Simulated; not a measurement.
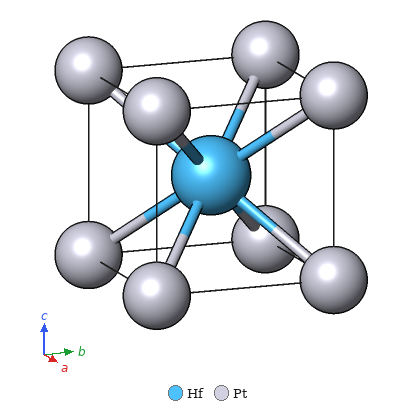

The crystal in a ball-and-stick representation, seen slightly off an axis. One conventional unit cell is framed, with atoms on its boundary repeated.

Cell dimensions are a = 3.175 Å, b = 3.175 Å, c = 3.175 Å, α = 90.00°, β = 90.00°, γ = 90.00°.

**Determine the stoichiometry.**

HfPt. The cell holds 1 Hf, 1 Pt, counting shared atoms by their share.

**Identify the space group.**

Pm-3m (No. 221), with Hf on 1b and Pt on 1a.

**To which structure type does it belong?**

Caesium chloride (CsCl, B2) type.

**To which atoms is each Hf bonded?**

Eight Pt in a cubic arrangement at about 2.7 Å. Some metal-metal contacts may not be counted.

**In how many dimensions do the bonds extend?**

The bonds build a three-dimensional framework.

The initial geometry was a structure based on an entry of the Crystallography Open Database. Earlier steps of the study may have refined or changed the cell and positions. The program was used for an electronic-structure calculation on it.

At this level of theory the cell isn't at rest (compressed, at 26 GPa), so its distances can differ from those at equilibrium, the more so the softer the solid.

Run time: the PBEsol single point behind this (2 atoms in its input) took 1.2 s of wall time on 2 threads of Intel Xeon Platinum 8488C (Sapphire Rapids), with a peak memory of 0.34 GiB. Launch command: `dft run input.yaml --threads 2 --pin off --max-ram 5120MiB --backend cpu --events-out ev --progress --plain --runs-dir out`. The host was shared, and the program was a development build.
